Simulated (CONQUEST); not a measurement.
**Energy of BiBrO along an even scaling of the cell**

System: BiBrO (P4/nmm, 6 atoms in the cell).
Method: Kohn-Sham DFT of a periodic cell, PBEsol, PseudoDojo NC PBEsol, no spin polarisation (CONQUEST 1.3).

The 7 runs differ only in the geometry, by an even scaling of the cell at fixed fractional positions. The structure derives from an entry of the Crystallography Open Database.

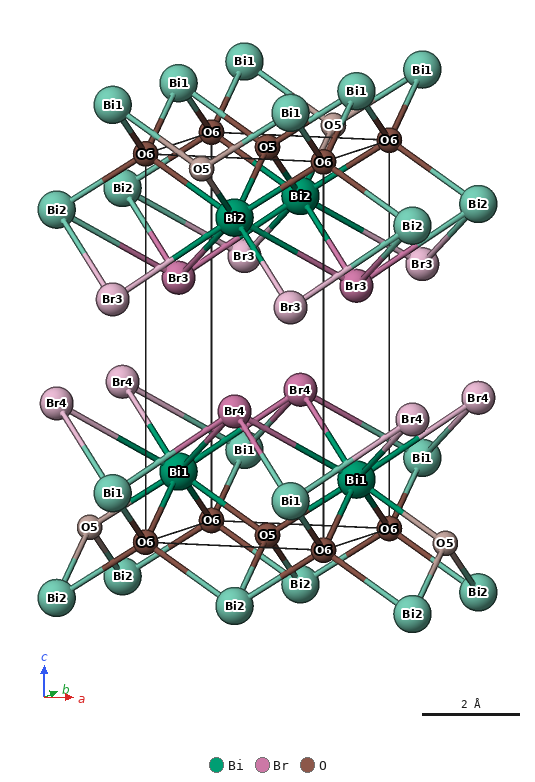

Figure 1. The structure of run 4 (ball-and-stick view of the cell of the calculation, seen slightly off an axis; neighbours outside the cell are drawn fainter; atoms are numbered from 1 in the order of the input). An atom can appear more than once, as a periodic image.

**Input of run 4**
```
IO.Title BiBrO
IO.Coordinates coords.dat
IO.FractionalAtomicCoords T
IO.Iprint 2
IO.Iprint_init 1
General.NumberOfSpecies 3
General.PseudopotentialType hamann
AtomMove.TypeOfRun static
AtomMove.FullStress T
Grid.PointsAlongX 48
Grid.PointsAlongY 48
Grid.PointsAlongZ 96
DM.SolutionMethod diagon
Diag.MPMesh T
Diag.GammaCentred T
Diag.MPMeshX 7
Diag.MPMeshY 7
Diag.MPMeshZ 4
Diag.kT 0.00183747
minE.SCTolerance 1e-6
SC.MaxIters 100
IO.AtomChargeOutput T
%block ChemicalSpeciesLabel
1 208.980 Bi
2 79.900 Br
3 16.000 O
%endblock
```

Command:
```bash
OMP_NUM_THREADS=1 Conquest
```

Lattice vectors (Å) and fractional positions of run 4:
```
   3.916000    0.000000    0.000000
   0.000000    3.916000    0.000000
   0.000000    0.000000    8.077000
Bi  0.000000  0.500000  0.154000
Bi  0.500000  0.000000  0.846000
Br  0.000000  0.500000  0.653000
Br  0.500000  0.000000  0.347000
O   0.500000  0.500000  0.000000
O   0.000000  0.000000  0.000000
```

Run 5 has the same physical settings and fractional positions; its lattice vectors (Å) are:
```
   3.941935    0.000000    0.000000
   0.000000    3.941935    0.000000
   0.000000    0.000000    8.130492
```

**Results, with one run withheld**

```tsv
run	volume per atom (Å³)	free energy per atom, from the lowest run given (meV)	pressure (GPa)	gap on the mesh (eV)
1	19.405	45.54	9.39	2.04
2	19.818	24.76	6.71	2.04
3	20.231	10.68	4.37	2.04
4	20.644	2.22	2.30	2.03
5	21.056	?	?	?
6	21.469	0.00	−1.46	2.01
7	21.882	5.60	−2.87	1.99
```

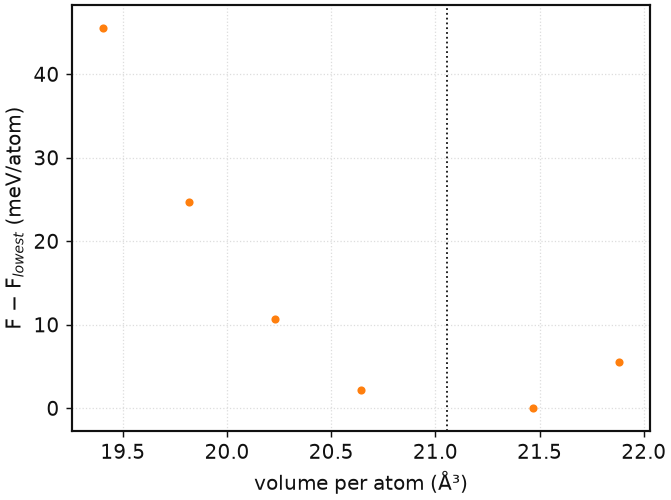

Figure 2. Free energy per atom of the runs given; the dotted line marks run 5.

What should run 5 give?

A cubic polynomial in V^(−2/3) (the Birch–Murnaghan form), fitted to the 6 runs given, misses them by at most 0.11 meV per atom. With x = V^(−2/3) − 0.13331 Å⁻², it reads F = 3.6886 + 3960.1 x + 7.9088e+05 x² + 1.3151e+06 x³ (meV per atom). At run 5 it gives −1.19 meV per atom, and the run itself gives −1.33. The slope of the fit gives a pressure −dF/dV of 0.37 GPa there, and the run prints 0.42 GPa. The fit has its minimum at 21.141 Å³ per atom, where V d²F/dV² gives 90 GPa. Cell shape and fractional positions are held, so this is the stiffness under even scaling; the relaxed bulk modulus wasn't computed and can be far lower in a crystal of layers, chains or molecules like this one. The gap on the mesh lies between 1.99 eV (run 7) and 2.04 eV (run 2); run 5 has 2.02 eV. These are gaps of this functional on this mesh, which can miss the band edges; they aren't the measured gap.

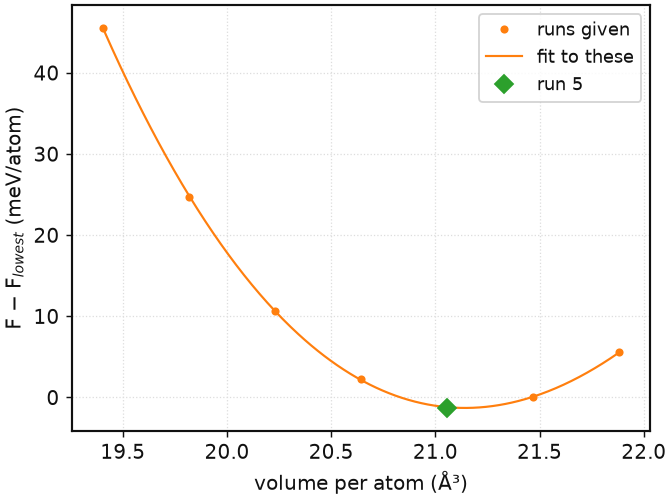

Figure 3. The fit and the withheld run.

**Some lines of the output (run 5)**
```
[...]
      Using Fermi-Dirac smearing
          DFT Total Energy                 :      -228.030797128923155 Ha
          Free Energy (E-TS)               :      -228.391145137341596 Ha
          DFT Total Energy                 :      -227.865119570171657 Ha
          DFT Total Energy                 :      -228.228841981672076 Ha
          DFT Total Energy                 :      -228.275797239980420 Ha
          DFT Total Energy                 :      -228.293089243255480 Ha
          DFT Total Energy                 :      -228.298496659504110 Ha
          DFT Total Energy                 :      -228.298483832687452 Ha
          DFT Total Energy                 :      -228.298506288192527 Ha
          DFT Total Energy                 :      -228.298506434877424 Ha
      |* DFT total energy        =      -228.298506434877424 Ha
    force: Average pressure:      0.41612397 GPa
```

Notes: Spin–orbit coupling is left out, which matters for Bi. With a small basis of atomic orbitals these values can differ much from converged plane-wave results.

Time and hardware: 7 timed runs behind this (PBEsol equation of state) took 71 to 77 s of wall time each (median 75 s), on one thread of Intel Xeon 6975P-C (Granite Rapids). The hosts were shared, so the times are rough.
